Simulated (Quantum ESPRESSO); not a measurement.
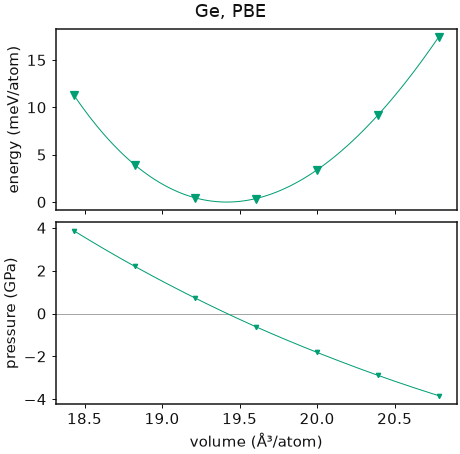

The figure shows the energy and pressure against volume for Ge, space group Cmmm (No. 65).

Cell as given: a = 2.952 Å, b = 2.952 Å, c = 2.698 Å, α = 90.00°, β = 90.00°, γ = 123.51°; 1 atom.

How it was computed, with Quantum ESPRESSO 7.5: plane-wave DFT, no spin polarisation; energies at scaled volumes of the given cell, shape and fractions fixed, counted from the fit's minimum, third-order Birch-Murnaghan fit. Level: PBE.

- k mesh: 11×11×10
- occupations: Fermi–Dirac
- smearing width: 0.05 eV
- potentials: SSSP 1.3 efficiency PBE
- wave cutoff: 748.3 eV
- density cutoff: 5987 eV

Tabulate the plotted points.

```json
{"volume (Å³/atom)": "18.43", "energy (meV/atom)": "11.33", "pressure (GPa)": "3.87"}
{"volume (Å³/atom)": "18.82", "energy (meV/atom)": "3.96", "pressure (GPa)": "2.21"}
{"volume (Å³/atom)": "19.21", "energy (meV/atom)": "0.44", "pressure (GPa)": "0.72"}
{"volume (Å³/atom)": "19.61", "energy (meV/atom)": "0.37", "pressure (GPa)": "-0.62"}
{"volume (Å³/atom)": "20.00", "energy (meV/atom)": "3.40", "pressure (GPa)": "-1.81"}
{"volume (Å³/atom)": "20.39", "energy (meV/atom)": "9.18", "pressure (GPa)": "-2.88"}
{"volume (Å³/atom)": "20.78", "energy (meV/atom)": "17.43", "pressure (GPa)": "-3.83"}
```

Note: the atomic fractions, and in a volume scan the shape, are frozen while scaling, which makes layered, chain and framework solids too stiff.

Cost: the PBE equation of state behind this needed 3.5 min of wall time on one thread of Arm Neoverse V1. Command: `OMP_NUM_THREADS=1 pw.x -in pw.in > pw.out`. The host was shared with other jobs.
